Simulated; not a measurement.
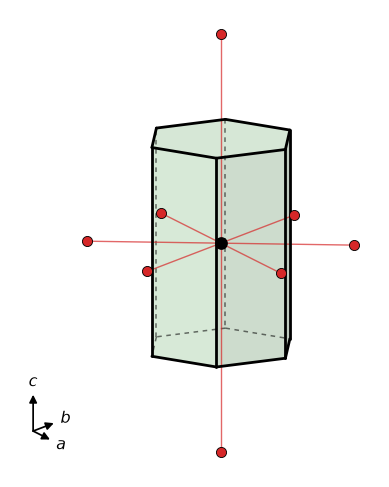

For TaN, a calculation's input that goes back to an entry of the Crystallography Open Database (an earlier step may have relaxed or displaced it): the Wigner–Seitz cell of the crystal's lattice, with lines to the lattice points that define its faces. Symmetry computed with spglib at a tolerance of 0.002 Å; standard conventional cell.

a = 3.048 Å, b = 3.048 Å, c = 4.918 Å, α = 90.00°, β = 90.00°, γ = 120.00°; space group P6₃/mmc (No. 194).

Describe the polyhedron.

A hexagonal prism: 8 faces (6 with 4 edges, 2 with 6 edges), 18 edges, 12 vertices. Its volume is that of the primitive cell, 39.6 Å³.

Which lattice vectors do the faces bisect?

```csv
example,length (Å),faces,edges of each,area (Å²)
a + b,3.05,6,4,8.7
c,4.92,2,6,8.0
```

The run behind this (4 atoms in its input) took 3.1 min on one thread (processor not recorded). The program was a development build.
